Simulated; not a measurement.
## Single-point calculation, with input and output: Si₁₆O₃₂F (charge −1) (part 2 of 2)

Continued. System: Si₁₆O₃₂F (defect cell, 49 atoms in the cell, total charge −1). Method: DFT PBE, scalar-relativistic, plane waves, PAW, spin-polarised; cutoff 420 eV, 2×2×2 k-mesh, Gaussian smearing of 0.05 eV, collinear spins. The structure derives from an entry of the Crystallography Open Database.

Output, continued:
```
  k-point 1 ↑: bands = ["-18.3175", "-17.0964", "-17.0287", "-16.8162", "-16.7830", "-16.7093", "-16.4811", "-16.2916", "-16.2354", "-16.1424", "-15.9497", "-15.7778", "-15.7240", "-15.6270", "-15.5655", "-15.4425", "-15.3816", "-15.3685", "-15.2906", "-15.2414", "-15.2307", "-15.2184", "-15.1820", "-15.1239", "-15.1188", "-15.0700", "-15.0367", "-14.9166", "-14.8239", "-14.7128", "-14.3217", "-13.9307", "-12.4739", "-6.4945", "-6.3862", "-6.0139", "-5.9531", "-5.8754", "-5.5879", "-5.0392",
      "-4.9586", "-4.7161", "-4.6403", "-4.1649", "-3.9662", "-3.9634", "-3.8934", "-3.7444", "-3.5637", "-3.3273", "-3.1931", "-3.1361", "-3.0491", "-3.0420", "-2.9853", "-2.9408", "-2.8526", "-2.8411", "-2.7707", "-2.7172", "-2.6453", "-2.4694", "-2.1061", "-2.0764", "-1.2450", "-1.1885", "-1.0900", "-1.0282", "-1.0136", "-0.8923", "-0.8654", "-0.7974", "-0.7369", "-0.6704", "-0.5652", "-0.5344", "-0.4887", "-0.4335", "-0.3724", "-0.3296",
      "-0.2274", "-0.1827", "-0.1552", "-0.0747", "-0.0218", "0.0493", "0.0929", "0.1339", "0.1432", "0.2446", "0.2916", "0.3954", "0.4100", "0.4820", "0.5080", "0.5538", "0.5992", "0.6213", "0.6479", "0.7020", "0.7094", "0.7909", "0.8778", "0.8969", "0.9522", "1.0211", "1.0817", "1.1141", "1.1405", "1.1985", "1.2087", "1.2427", "1.3227", "1.3539", "1.4483", "1.4690", "1.5408", "1.6073", "1.6255", "1.6818",
      "1.7371", "1.7946", "1.8234", "1.9417", "2.0135", "2.1260", "2.1485", "2.2539", "2.5823", "2.9612", "3.3011", "4.1862", "9.1962", "9.2688", "10.0782", "10.1205", "10.2082", "10.3604", "10.8711", "10.9658", "11.1193", "11.2319", "11.3090", "11.3970", "11.5202", "11.6122", "11.7754", "11.8584", "11.8826", "11.9586", "11.9761", "12.0751", "12.0907", "12.1849", "12.2524", "12.3023", "12.3560", "12.4708", "12.5279", "12.5547",
      "12.6681", "12.7186", "12.7659", "12.8660", "12.9238", "13.0353", "13.0468", "13.1543", "13.2376", "13.2938", "13.3927", "13.4047", "13.5459", "13.5700", "13.6587", "13.7140", "13.7880", "13.8952", "13.9806", "14.0841", "14.1483", "14.2577"]
  k-point 2 ↑: bands = ["-18.3178", "-17.1813", "-16.9782", "-16.7335", "-16.7230", "-16.7009", "-16.5545", "-16.4095", "-16.1448", "-15.9963", "-15.9632", "-15.9344", "-15.8252", "-15.6477", "-15.5077", "-15.4066", "-15.3752", "-15.3645", "-15.2737", "-15.2546", "-15.2330", "-15.2174", "-15.1822", "-15.1496", "-15.1089", "-15.0565", "-15.0045", "-14.9177", "-14.8337", "-14.7093", "-14.3202", "-13.9261", "-12.4741", "-6.6468", "-6.4182", "-5.8498", "-5.8268", "-5.7449", "-5.6117", "-5.4483",
      "-5.0638", "-4.3913", "-4.3833", "-4.3391", "-4.1506", "-3.9870", "-3.9132", "-3.5233", "-3.4636", "-3.3640", "-3.3284", "-3.1609", "-3.1298", "-3.0629", "-2.9359", "-2.8949", "-2.8301", "-2.8212", "-2.7820", "-2.7193", "-2.6394", "-2.4084", "-2.0833", "-2.0787", "-1.3568", "-1.1820", "-1.1246", "-1.1063", "-0.9892", "-0.9280", "-0.8567", "-0.7851", "-0.7040", "-0.6181", "-0.5824", "-0.5292", "-0.4343", "-0.4023", "-0.3513", "-0.3007",
      "-0.2436", "-0.1855", "-0.1618", "-0.0787", "-0.0426", "-0.0013", "0.0475", "0.1338", "0.2016", "0.2508", "0.2650", "0.3097", "0.3423", "0.4124", "0.5111", "0.5506", "0.5955", "0.6280", "0.6723", "0.7103", "0.7805", "0.8304", "0.8651", "0.9069", "0.9417", "1.0022", "1.0607", "1.1135", "1.1428", "1.1667", "1.2541", "1.2669", "1.3543", "1.3996", "1.4418", "1.4940", "1.5195", "1.5766", "1.6193", "1.6946",
      "1.7232", "1.7663", "1.8621", "1.9601", "1.9849", "2.1055", "2.1492", "2.2706", "2.5972", "3.0402", "3.3127", "4.1470", "8.8411", "9.1764", "10.3189", "10.4074", "10.5099", "10.6707", "10.7151", "11.0173", "11.1618", "11.2396", "11.2970", "11.3762", "11.5253", "11.5862", "11.6776", "11.7314", "11.8436", "11.8692", "11.9005", "12.0187", "12.0223", "12.1126", "12.2087", "12.2812", "12.3133", "12.4030", "12.5051", "12.5529",
      "12.5843", "12.6797", "12.7521", "12.8231", "12.9271", "13.0124", "13.0782", "13.1239", "13.1966", "13.2576", "13.3594", "13.3773", "13.4987", "13.5722", "13.7157", "13.7666", "13.8693", "13.9951", "14.0867", "14.1216", "14.2399", "14.3915"]
  k-point 7 ↓: bands = ["-18.3174", "-17.1083", "-17.0130", "-16.8124", "-16.7738", "-16.6962", "-16.5431", "-16.2697", "-16.2050", "-16.1687", "-15.9755", "-15.7374", "-15.6973", "-15.6496", "-15.5640", "-15.4663", "-15.3709", "-15.3450", "-15.2961", "-15.2603", "-15.2344", "-15.2225", "-15.1755", "-15.1676", "-15.1110", "-15.0647", "-15.0143", "-14.8867", "-14.8352", "-14.7043", "-14.3525", "-13.9136", "-12.4790", "-6.4657", "-6.3024", "-6.0413", "-5.9829", "-5.8764", "-5.6823", "-5.0381",
      "-4.9401", "-4.8781", "-4.6228", "-4.1047", "-3.9382", "-3.8802", "-3.8713", "-3.6001", "-3.5418", "-3.3690", "-3.2853", "-3.1898", "-3.1431", "-3.0346", "-2.9770", "-2.9080", "-2.8911", "-2.8406", "-2.8066", "-2.6769", "-2.6159", "-2.3910", "-2.0877", "-2.0760", "-1.2900", "-1.0987", "-1.0255", "-1.0025", "-0.9596", "-0.8842", "-0.8623", "-0.8362", "-0.7757", "-0.6315", "-0.6172", "-0.5311", "-0.4718", "-0.4542", "-0.3984", "-0.3088",
      "-0.2543", "-0.1857", "-0.1115", "-0.0812", "-0.0244", "0.0184", "0.0455", "0.1021", "0.1788", "0.2080", "0.2246", "0.2607", "0.3148", "0.3798", "0.5162", "0.5308", "0.5461", "0.6167", "0.6393", "0.6992", "0.7431", "0.8067", "0.8480", "0.8775", "0.9536", "1.0612", "1.0897", "1.2014", "1.2425", "1.2563", "1.3393", "1.3603", "1.4250", "1.4448", "1.4967", "1.5263", "1.5605", "1.5773", "1.6054", "1.6617",
      "1.7132", "1.7453", "1.7755", "1.8765", "1.8898", "2.0314", "2.1438", "2.2654", "2.6004", "2.9813", "3.3032", "4.1261", "9.2739", "9.4074", "10.0035", "10.0765", "10.1423", "10.4931", "10.9874", "11.1497", "11.2815", "11.3468", "11.3526", "11.4282", "11.5184", "11.6485", "11.6966", "11.7490", "11.8241", "11.8610", "11.9009", "11.9922", "12.0610", "12.1034", "12.1333", "12.2478", "12.3344", "12.4132", "12.4893", "12.5161",
      "12.5810", "12.6502", "12.7040", "12.7554", "12.8426", "12.9217", "13.0816", "13.1660", "13.2548", "13.2702", "13.3817", "13.4442", "13.5152", "13.5692", "13.6188", "13.6464", "13.8258", "14.0089", "14.0921", "14.2448", "14.3029", "14.3925"]
--- Löwdin populations: 49 sites ---
  site symbol       q [e]    m [muB]
     0     Si      2.2350     0.0000
     1     Si      2.2168    -0.0000
     2     Si      2.2262    -0.0000
     3     Si      2.2400     0.0000
     4     Si      2.2134    -0.0000
     5     Si      2.2183     0.0000
     6     Si      2.2276    -0.0000
     7     Si      2.2157     0.0000
     8     Si      2.2220     0.0000
     9     Si      2.2228    -0.0000
    10     Si      2.2659     0.0000
    11     Si      2.2136    -0.0000
    12     Si      2.2464     0.0000
    13     Si      2.2158    -0.0000
    14     Si      2.2084     0.0000
    15     Si      2.2255    -0.0000
    16      O      6.7956    -0.0000
    17      O      6.7865     0.0000
    18      O      6.8171    -0.0000
    19      O      6.7897     0.0000
    20      O      6.7917     0.0000
    21      O      6.7883     0.0000
    22      O      6.7846     0.0000
    23      O      6.7929    -0.0000
    24      O      6.7906     0.0000
    25      O      6.7913     0.0000
    26      O      6.7908     0.0000
    27      O      6.7917     0.0000
    28      O      6.7873    -0.0000
    29      O      6.7899     0.0000
    30      O      6.7805     0.0000
    31      O      6.7879     0.0000
    32      O      6.7945     0.0000
    33      O      6.7766    -0.0000
    34      O      6.7769    -0.0000
    35      O      6.7975     0.0000
    36      O      6.7905    -0.0000
    37      O      6.7898     0.0000
    38      O      6.7837     0.0000
    39      O      6.7801     0.0000
    40      O      6.7868     0.0000
    41      O      6.7858     0.0000
    42      O      6.8059     0.0000
    43      O      6.7844     0.0000
    44      O      6.7869     0.0000
    45      O      6.7810     0.0000
    46      O      6.7978     0.0000
    47      O      6.7804     0.0000
    48      F      7.5264    -0.0000
  spilling = 0.013655 (of n_electrons = 264.000000)
--- Bader charges: 49 sites ---
  site symbol  charge [e]  shift [e]    m [muB]
     0     Si      3.2836     0.0103     0.0000
     1     Si      3.2881     0.0103     0.0000
     2     Si      3.2825     0.0107     0.0000
     3     Si      3.2825     0.0103     0.0000
     4     Si      3.2903     0.0105     0.0000
     5     Si      3.2870     0.0107     0.0000
     6     Si      3.2801     0.0111     0.0000
     7     Si      3.2921     0.0102     0.0000
     8     Si      3.2894     0.0101     0.0000
     9     Si      3.2881     0.0106     0.0000
    10     Si      3.2705     0.0104     0.0000
    11     Si      3.2878     0.0109     0.0000
    12     Si      3.3002     0.0107     0.0000
    13     Si      3.2905     0.0109     0.0000
    14     Si      3.3015     0.0102     0.0000
    15     Si      3.2827     0.0110     0.0000
    16      O     -1.6616     0.0051     0.0000
    17      O     -1.6484     0.0055     0.0000
    18      O     -1.5954     0.0043     0.0000
    19      O     -1.6518     0.0054     0.0000
    20      O     -1.6545     0.0051     0.0000
    21      O     -1.6482     0.0048     0.0000
    22      O     -1.6485     0.0055     0.0000
    23      O     -1.6276     0.0054     0.0000
    24      O     -1.6527     0.0054     0.0000
    25      O     -1.6506     0.0048     0.0000
    26      O     -1.6515     0.0048     0.0000
    27      O     -1.6534     0.0051     0.0000
    28      O     -1.6504     0.0054     0.0000
    29      O     -1.6526     0.0048     0.0000
    30      O     -1.6430     0.0055     0.0000
    31      O     -1.6500     0.0055     0.0000
    32      O     -1.6564     0.0050     0.0000
    33      O     -1.6429     0.0056     0.0000
    34      O     -1.6415     0.0056     0.0000
    35      O     -1.6596     0.0050     0.0000
    36      O     -1.6357     0.0052     0.0000
    37      O     -1.6537     0.0053     0.0000
    38      O     -1.6446     0.0056     0.0000
    39      O     -1.6436     0.0056     0.0000
    40      O     -1.6467     0.0051     0.0000
    41      O     -1.6497     0.0055     0.0000
    42      O     -1.6654     0.0047     0.0000
    43      O     -1.6476     0.0054     0.0000
    44      O     -1.6470     0.0055     0.0000
    45      O     -1.6472     0.0048     0.0000
    46      O     -1.6520     0.0054     0.0000
    47      O     -1.6450     0.0055     0.0000
    48      F     -0.8782     0.0017     0.0000
  estimated error of the sums over rays = 6.2e-4 e
```

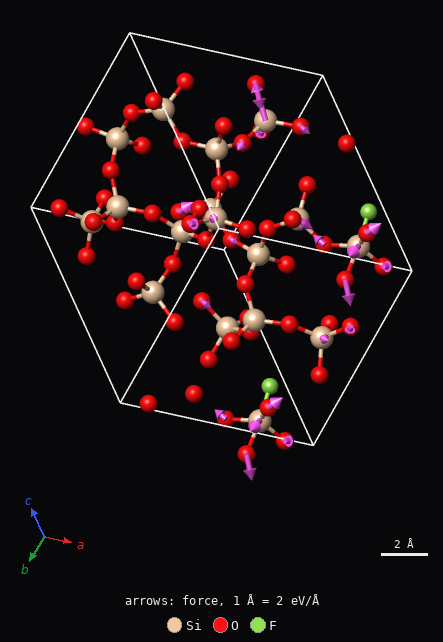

Fig. 1: Forces on the atoms as pink arrows (ball-and-stick view of the cell of the calculation, seen at an oblique angle; bonded neighbours outside the cell are drawn too); the smallest are left out. The largest act on Si11 (3.66 eV/Å); Si4 (2.61 eV/Å); O19 (2.42 eV/Å); Si13 (2.38 eV/Å), among others. Atoms are counted from 1 in the order of the input and aren't labelled in the picture. The geometry is not a stationary point of this energy.

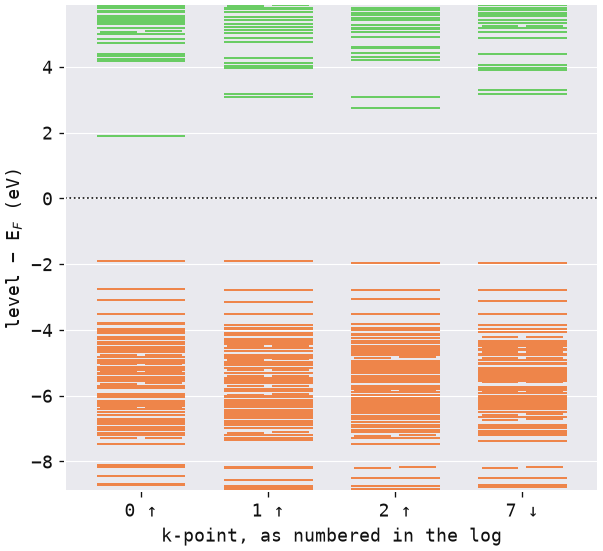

Fig. 2: Kohn–Sham levels near the Fermi level (dotted) at the few k-points that the log prints; levels within 0.02 eV of each other stand side by side. Among these points the highest filled and lowest empty levels are 3.79 eV apart, which is the gap on the mesh.

This output came from the following input.

Input file:
```yaml
crystal:
  lattice:
    - [-4.9329, 4.9329, 6.4645]
    - [4.9329, -4.9329, 6.4645]
    - [4.9329, 4.9329, -6.4645]
  atoms:
    - { symbol: Si, position: [0.6351001901, 0.1512436504, 0.32089971] }
    - { symbol: Si, position: [0.1521394328, 0.6817367971, 0.3143996088] }
    - { symbol: Si, position: [0.1670259607, 0.16956956, 0.7962146901] }
    - { symbol: Si, position: [0.6372811018, 0.6194079171, 0.787207976] }
    - { symbol: Si, position: [0.7780821175, 0.4600409382, 0.0210917081] }
    - { symbol: Si, position: [0.2775401738, 0.965176574, -0.0442912318] }
    - { symbol: Si, position: [0.2658368246, 0.4712185457, 0.4621685178] }
    - { symbol: Si, position: [0.7801785161, 0.9667663818, 0.5231073496] }
    - { symbol: Si, position: [0.115841801, 0.1050135588, 0.1689978031] }
    - { symbol: Si, position: [0.5760321185, 0.5972085402, 0.1885282854] }
    - { symbol: Si, position: [0.6321653275, 0.0778393547, 0.7573066683] }
    - { symbol: Si, position: [0.0755143814, 0.5850055156, 0.6486330617] }
    - { symbol: Si, position: [0.7614013179, 0.0044210624, 0.0782875659], spin: 0.2 }
    - { symbol: Si, position: [0.202921312, 0.537033628, -0.0184416038] }
    - { symbol: Si, position: [0.2616170899, 0.0640376079, 0.5194585184] }
    - { symbol: Si, position: [0.6984005173, 0.5252205474, 0.4873537207] }
    - { symbol: O, position: [0.2065992756, 0.0825923556, 0.3442469635], spin: 0.2 }
    - { symbol: O, position: [0.557186058, 0.5360250483, 0.3150032954] }
    - { symbol: O, position: [0.6052888827, 0.0122840281, 0.8807893328], spin: 0.32 }
    - { symbol: O, position: [0.0794729599, 0.5350446656, 0.7922797514] }
    - { symbol: O, position: [0.6246401866, 0.3351328751, 0.4339586126] }
    - { symbol: O, position: [0.1662857079, 0.8727455817, 0.4461353769] }
    - { symbol: O, position: [0.157032795, 0.3457126084, 0.9336993413] }
    - { symbol: O, position: [0.633539847, 0.7976786408, 0.9330816992], spin: 0.19 }
    - { symbol: O, position: [0.4494323073, 0.0010081291, 0.144734896] }
    - { symbol: O, position: [0.962782448, 0.5612275272, 0.221597024] }
    - { symbol: O, position: [0.982150707, 0.0218823372, 0.667340204] }
    - { symbol: O, position: [0.4412842235, 0.4878259965, 0.6321550472] }
    - { symbol: O, position: [0.6274018965, 0.4606481923, 0.0573808022] }
    - { symbol: O, position: [0.1318191218, 0.9713989108, -0.0009158183] }
    - { symbol: O, position: [0.1224373334, 0.4534828574, 0.5079666297] }
    - { symbol: O, position: [0.684488735, 0.9477313227, 0.6227092302] }
    - { symbol: O, position: [0.7348371846, 0.1086293072, 0.4783157563] }
    - { symbol: O, position: [0.2933507324, 0.6352792464, 0.4492904256] }
    - { symbol: O, position: [0.3072318007, 0.1123662172, 0.9178254354] }
    - { symbol: O, position: [0.7551012904, 0.5460865548, 0.9018968891] }
    - { symbol: O, position: [0.7350252775, 0.165896715, 0.2244443043], spin: 0.1 }
    - { symbol: O, position: [0.1785931672, 0.6610288133, 0.1495261001] }
    - { symbol: O, position: [0.2201167395, 0.1957523324, 0.6670091811] }
    - { symbol: O, position: [0.7186269831, 0.6589990332, 0.6866206466] }
    - { symbol: O, position: [0.9141333251, 0.0644761874, 0.0616319644] }
    - { symbol: O, position: [0.3998635028, 0.6070113707, 0.0517822226] }
    - { symbol: O, position: [0.4637013707, 0.0998640465, 0.6269714781] }
    - { symbol: O, position: [0.8820740499, 0.5714792505, 0.5171561697] }
    - { symbol: O, position: [0.2091877545, 0.3039434694, 0.2579960143] }
    - { symbol: O, position: [0.7200050482, 0.7861552162, 0.3305883964] }
    - { symbol: O, position: [0.7763317564, 0.268943934, 0.9067164165] }
    - { symbol: O, position: [0.2137089496, 0.7760783224, 0.7695782276] }
    - { symbol: F, position: [0.8752741634, 0.9701883757, 0.248752751], spin: 0.2 }
magnetization:
  spin_polarized: true
total_charge: -1
basis:
  ecutwfc: 420
  fft_grid_basis: typed
kpoints:
  mp_grid: { grid: [2, 2, 2] }
hamiltonian:
  xc: pbe
  pseudopotentials: { kind: paw }
scf:
  occupations: { method: gaussian, width: 0.05 }
output:
  forces: true
  stress: false
  eigenvalues: true
  bader: true
  write_density: true
  volumetric_format: npy
  populations: true
```

Launch command:
```bash
dft run input.yaml --threads 4 --pin off --max-ram 10240MiB --backend cpu --events-out ev --progress --plain --runs-dir out
```

Results in brief:

| quantity | value |
| --- | --- |
| outcome | converged |
| electrons treated | 264 |
| free energy | −29185.9195 eV |
| Fermi energy | 6.103 eV |
| gap on the k-point mesh | 3.79 eV |
| net moment of the cell | 0.00 μB |
| integrated absolute moment | 0.00 μB |
| largest force (length of the vector) | 3.664 eV/Å |
| hardware | 4 threads of AMD EPYC (Zen 5), 16 GiB of memory available, shared host |
| wall time | 2 min (CPU time 7.8 min) |
| peak memory | 3.2 GiB |

Notes:

The program warns: starting moments were lost or changed. The cell is charged and computed with a neutralising background, so its energy and pressure depend on the cell and aren't those of a real crystal.
